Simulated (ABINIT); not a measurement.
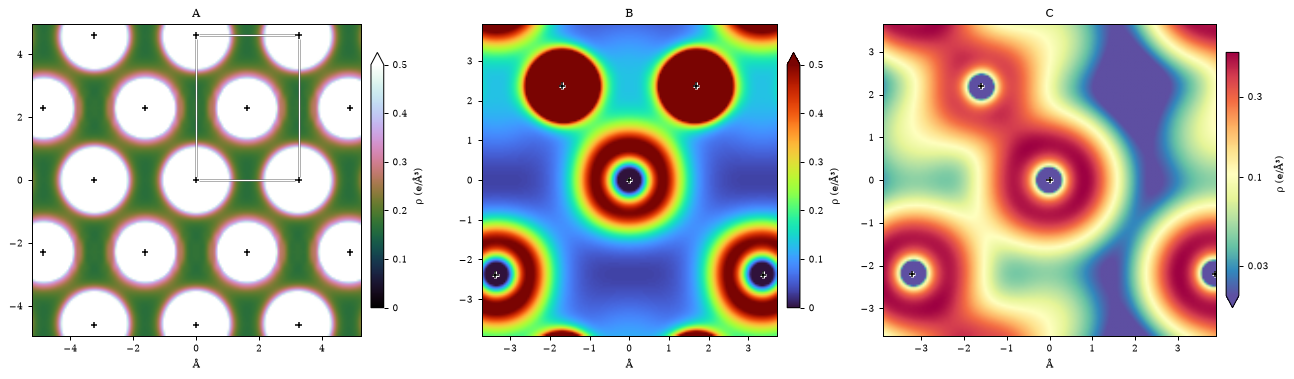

The valence charge density (pseudo) of 3 systems, each on a plane through atoms (crosses mark nuclei in the plane).

These are results of Kohn-Sham DFT of a periodic cell, PBE, JTH PAW PBE v2.0 (ABINIT 10.8.3), not measurements.

System 1: ScTe, the (110) plane of the conventional cell. Space group P6₃/mmc; computed pressure about 3 GPa in this cell.

```yaml
crystal:
  lattice:
    - [4.12200, 0.00000, 0.00000]
    - [-2.06100, 3.56976, 0.00000]
    - [0.00000, 0.00000, 6.73500]
  atoms:
    - { symbol: Te, position: [0.66667, 0.33333, 0.75000] }
    - { symbol: Te, position: [0.33333, 0.66667, 0.25000] }
    - { symbol: Sc, position: [0.00000, 0.00000, 0.50000] }
    - { symbol: Sc, position: [0.00000, 0.00000, 0.00000] }
```

System 2: SiTe$_{2}$, the (110) plane of the conventional cell. Space group P-3m1; a structure from a database of computed crystals, not necessarily the ambient phase.

```
Te Si
1.0
     3.80047    0.00000    0.00000
    -1.90024    3.29130    0.00000
     0.00000    0.00000    7.07909
Te Si
2 1
Direct
  0.66667 0.33333 0.22659
  0.33333 0.66667 0.77341
  0.00000 0.00000 0.00000
```

System 3: ZrCu, the (101̄) plane of the conventional cell. Space group Pm-3m; a structure from a database of computed crystals, not necessarily the ambient phase; computed pressure about 2 GPa in this cell.

```
Zr Cu
1.0
     3.25266    0.00000    0.00000
     0.00000    3.25266    0.00000
     0.00000    0.00000    3.25266
Zr Cu
1 1
Direct
  0.50000 0.50000 0.50000
  0.00000 0.00000 0.00000
```

### Match each panel to its system.

Panel A is system 3, ZrCu: the plane holds Zr and Cu. Zr–Cu (2.82 Å): ρ at the midpoint is about 0.22 e/Å³. Panel B is system 1, ScTe: the plane holds Te and Sc. Sc–Te (2.92 Å): the density is about 0.26 e/Å³ at the midpoint, with its minimum of 0.22 e/Å³ about 1.3 Å from Sc. Panel C is system 2, SiTe$_{2}$: the plane holds Te and Si. Si–Te (2.72 Å): the density is about 0.41 e/Å³ at the midpoint.

Cost: 3 timed runs behind this (PBE single point; inputs of 2 to 4 atoms) took 36 s to 1.9 min of wall time each, on one thread of various Intel Xeon processors. Launch command: `abinit run.abi > log 2>&1`. The hosts were shared with other jobs.
